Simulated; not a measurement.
# Calculations on TaAl3

Part 1: Vibrations

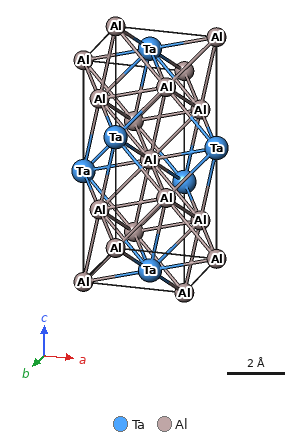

Normal modes of crystalline TaAl₃ at 0.98 times its rest volume, space group I4/mmm (No. 139), at the zone centre. A ball-and-stick model of the conventional cell (2 times the calculation's cell), seen from a free direction. Lengths and directions refer to the drawn axes.

These are results of DFT LDA, scalar-relativistic, plane waves, PAW, not measurements. (plane-wave cutoff 420 eV; k-point mesh 16 × 16 × 16; occupations fermi dirac; smearing width 0.15 eV; no spin polarisation)

The frequencies depend somewhat on the k-mesh and the smearing.

### List the optical modes.

The calculation's cell holds 4 atoms, so there are 9 optical modes, in 6 levels. The optical modes span 2A₂u + 2E_u + B₁g + E_g. No level is unstable.

```json
{"level": "1", "symmetry": "A₂u", "frequency (cm⁻¹)": "169", "activity": "infrared-active"}
{"level": "2", "symmetry": "E_u", "frequency (cm⁻¹)": "217", "activity": "infrared-active"}
{"level": "3", "symmetry": "B₁g", "frequency (cm⁻¹)": "298", "activity": "Raman-active"}
{"level": "4", "symmetry": "A₂u", "frequency (cm⁻¹)": "329", "activity": "infrared-active"}
{"level": "5", "symmetry": "E_u", "frequency (cm⁻¹)": "350", "activity": "infrared-active"}
{"level": "6", "symmetry": "E_g", "frequency (cm⁻¹)": "375", "activity": "Raman-active"}
```

In this calculation the crystal has no gap, so free carriers would screen its infrared response.

The displacement patterns (one member of each degenerate set):

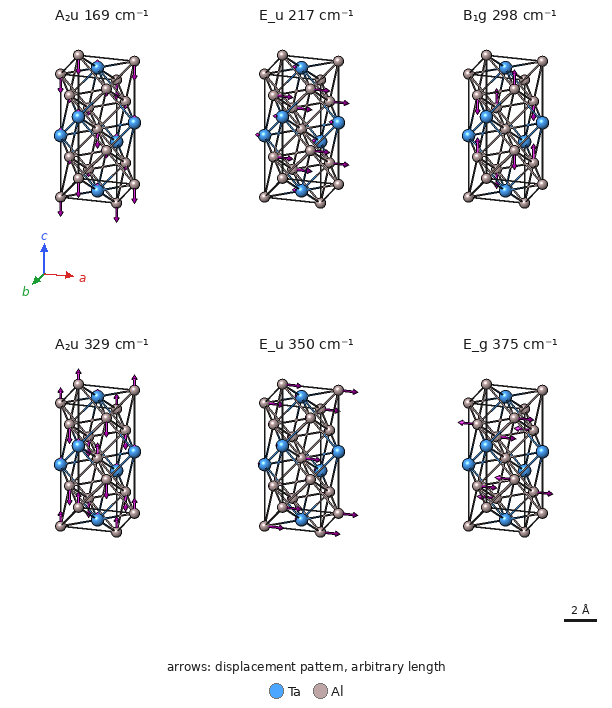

Part 2: One mode

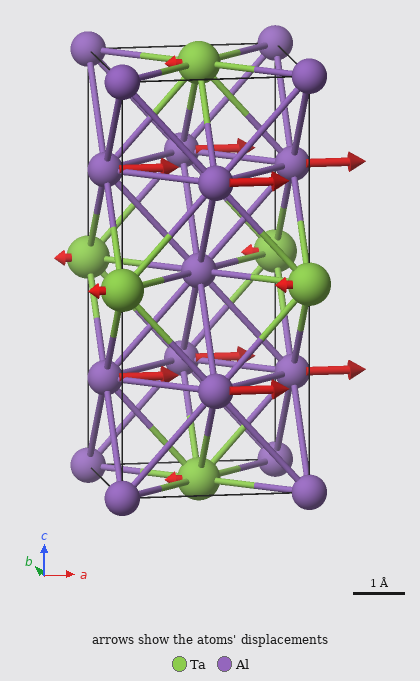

One vibrational mode of solid TaAl3 at the zone centre. The red arrows are the displacements of the atoms (eigenvector over the root of the mass), of arbitrary overall length and sign. A ball-and-stick model of the conventional cell (2 times the calculation's cell), seen slightly off an axis. Lengths and directions refer to the drawn axes.

Theory: DFT LDA, scalar-relativistic, plane waves, PAW.

Input file:
```yaml
crystal:
  lattice:
    - [-1.8984199945, 1.8984199945, 4.2220893253]
    - [1.8984199945, -1.8984199945, 4.2220893253]
    - [1.8984199945, 1.8984199945, -4.2220893253]
  atoms:
    - { symbol: Ta, position: [0.5, 0.5, 0.0] }
    - { symbol: Al, position: [0.0, 0.0, 0.0] }
    - { symbol: Al, position: [0.75, 0.25, 0.5] }
    - { symbol: Al, position: [0.25, 0.75, 0.5] }
basis:
  ecutwfc: 420
kpoints:
  mp_grid: { grid: [16, 16, 16] }
hamiltonian:
  xc: lda
scf:
  occupations: { method: fermi_dirac, width: 0.15 }
output:
  eigenvalues: true
phonons:
  method: dfpt
  eigenvectors: true
```

Command:
```bash
dft run input.yaml --threads 1 --pin off --max-ram 3072MiB --backend cpu --events-out ev --progress --plain --runs-dir out
```

The frequencies depend somewhat on the k-mesh and the smearing.

Describe the mode and give its frequency.

Answer. This is the E_u mode (doubly degenerate; one member of the set is drawn) at 210 cm⁻¹, optical level 2 of 6, counted from below, infrared-active by symmetry. The Al (2a) atoms hardly move; the Al (4d) sublattice moves against the Ta sublattice, along a; the kinetic energy is shared as Al 78 %, Ta 22 %. In this calculation the crystal has no gap, so free carriers would screen its infrared response.

Part 3: Softest mode

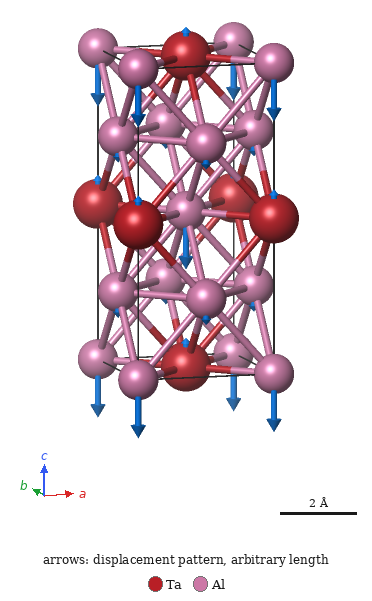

The lowest optical mode of crystalline TaAl3 relaxed at 5 GPa, space group I4/mmm (No. 139), at the zone centre. The blue arrows are the displacements of the atoms (eigenvector over the root of the mass), of arbitrary overall length and sign. The picture is a ball-and-stick view of the conventional cell (2 times the calculation's cell), seen slightly off an axis. Lengths and directions refer to the drawn axes.

The calculation used DFT LDA, scalar-relativistic, plane waves, PAW.

Input file:
```yaml
crystal:
  lattice:
    - [-1.8783628977, 1.8783628977, 4.1746028432]
    - [1.8783628977, -1.8783628977, 4.1746028432]
    - [1.8783628977, 1.8783628977, -4.1746028432]
  atoms:
    - { symbol: Ta, position: [0.5, 0.5, 0.0] }
    - { symbol: Al, position: [0.0, 0.0, 0.0] }
    - { symbol: Al, position: [0.75, 0.25, 0.5] }
    - { symbol: Al, position: [0.25, 0.75, 0.5] }
basis:
  ecutwfc: 420
kpoints:
  mp_grid: { grid: [16, 16, 16] }
hamiltonian:
  xc: lda
scf:
  occupations: { method: fermi_dirac, width: 0.15 }
output:
  eigenvalues: true
phonons:
  method: dfpt
  eigenvectors: true
```

Run as
```bash
dft run input.yaml --threads 1 --pin off --max-ram 3072MiB --backend cpu --events-out ev --progress --plain --runs-dir out
```

The frequencies depend somewhat on the k-mesh and the smearing.

Q: Is the structure stable against all modes at this point?

A: Yes: this softest mode has a real frequency, and so have all others here. That speaks for this wave vector alone: the rest of the zone isn't judged here. This is the A₂u mode at 172 cm⁻¹, the lowest optical level, infrared-active by symmetry. The Al (2a) and Al (4d) sublattices move against the Ta sublattice, along c; the kinetic energy is shared as Al 77 %, Ta 23 %. In this calculation the crystal has no gap, so free carriers would screen its infrared response.

Cost: 3 timed runs behind this (LDA phonon) took 7.6 to 7.8 min of wall time each, on one thread of Arm Neoverse V1. The hosts were shared, so the times are rough. The program was a development build.
